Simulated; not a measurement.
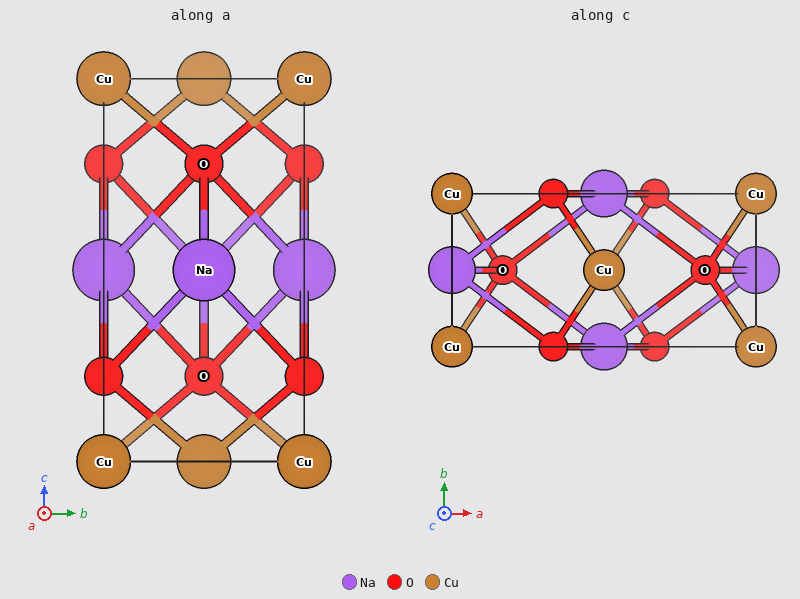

View along the a axis and along the c axis, drawn as a ball-and-stick model. The frame is the conventional unit cell; atoms at its boundary are shown with their periodic copies.

NaCuO₂, space group C2/m (No. 12), a = 6.27 Å, b = 2.71 Å, c = 6.02 Å, α = 90.00°, β = 120.77°, γ = 90.00°.

Computed with DFT, PAW plane waves, r2SCAN. Settings: 500 eV cutoff, k-points about 0.37 Å⁻¹ apart, cold smearing of 0.018 eV, no spin polarisation.

> What is the electronic character?

A semiconductor at this level, with a gap of 1.00 eV on the k-mesh (the true edges may lie between mesh points, so the gap can be somewhat smaller).

> Which way would the volume go on relaxing?

The computed pressure is 3.3 GPa (compressed: it would expand). The stress isn't hydrostatic: its largest component is 4.8 GPa in size.

Provenance: a structure as deposited in the Crystallography Open Database, scaled to 96.0 % of the listed volume; not relaxed. An electronic-structure calculation with the program was run on it.

Run time: the run behind this (8 atoms in its input) took 80 s of wall time on one thread (processor not recorded). The program was a development build.
